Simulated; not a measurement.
System: SnH6CNCl3.

The calculation's input:

```
crystal:
  lattice:
    - [5.9201445107, 0.0, 0.0]
    - [0.0, 5.6616200035, 0.0]
    - [-0.0115035674, 0.0, 5.9803600219]
  atoms:
    - { symbol: Sn, position: [0.442123, 0.5, 0.500404] }
    - { symbol: H, position: [0.88858, 0.0, 0.204988] }
    - { symbol: H, position: [0.819788, 0.841313, 0.954502] }
    - { symbol: H, position: [0.819788, 0.158687, 0.954502] }
    - { symbol: H, position: [0.226027, 0.851492, 0.018335] }
    - { symbol: H, position: [0.226027, 0.148508, 0.018335] }
    - { symbol: H, position: [0.166429, 0.0, 0.785385] }
    - { symbol: C, position: [0.899876, 0.0, 0.022359] }
    - { symbol: "N", position: [0.143011, 0.0, 0.957574] }
    - { symbol: Cl, position: [0.414763, 0.5, 0.059689] }
    - { symbol: Cl, position: [0.417075, 0.0, 0.483217] }
    - { symbol: Cl, position: [0.014791, 0.5, 0.545266] }
basis:
  ecutwfc: 420
kpoints:
  mp_grid: { grid: [4, 4, 4] }
hamiltonian:
  xc: pbe
  dispersion: d3bj
scf:
  occupations: { method: gaussian, width: 0.02 }
output:
  forces: true
  stress: true
  eigenvalues: true
  write_density: true
  write_potential: true
  elf: true
  volumetric_format: npy
relax:
  adjacent_minimum: "off"
  f_tol: 0.02
  max_steps: 70
  cell: { stress_tol: 0.1 }
```

Launched as:

```sh
dft run input.yaml --threads 2 --pin off --max-ram 5120MiB --backend cpu --events-out ev --progress --plain --runs-dir out
```

Below, planes, directions and counts refer to the conventional cell (a = 5.77 Å, b = 5.56 Å, c = 5.77 Å, α = 90.00°, β = 91.50°, γ = 90.00°).

The fields are those of the relaxed geometry.

Space group Pm; a cell that goes back to a database of computed crystals (as listed there, or changed since), not necessarily the ambient phase.

All numbers below come from an electronic-structure code, DFT PBE+D3(BJ), scalar-relativistic, plane waves, PAW.

Question: What can the converged valence pseudo-density and electron localisation function tell about the bonding?

Answer: N–H (1.03 Å): the density is about 3 e/Å³ at the midpoint; the ELF climbs to about 1 towards the hydrogen, as it does in any bond to H: an ordinary covalent bond to hydrogen.
C–H (1.09 Å): the density is about 2 e/Å³ at the midpoint; the ELF climbs to about 1 towards the hydrogen; an ordinary covalent bond to hydrogen.
C–N (1.49 Å): ρ at the midpoint is about 1.8 e/Å³; the ELF peaks at about 0.95 between the atoms; a shared electron pair.

Question: Metal or insulator at this level of theory?

Answer: It is gapped, with a Kohn–Sham gap of 2.0 eV at the computed k-points (the band edges may lie off the mesh, which would make the gap smaller).

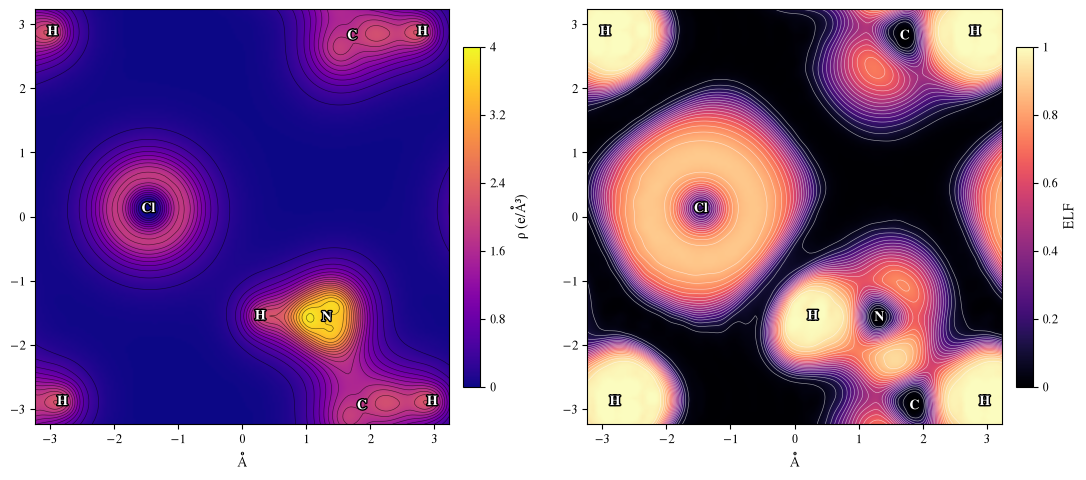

Computed valence pseudo-density and electron localisation function on the (010) plane of the conventional cell, in this order. 

Timing: the PBE+D3(BJ) cell relaxation behind this (12 atoms in its input) took 2 min of wall time on 2 threads of Arm Neoverse V2, with a peak memory of 0.53 GiB. The host was shared with other jobs. The program was a development build.
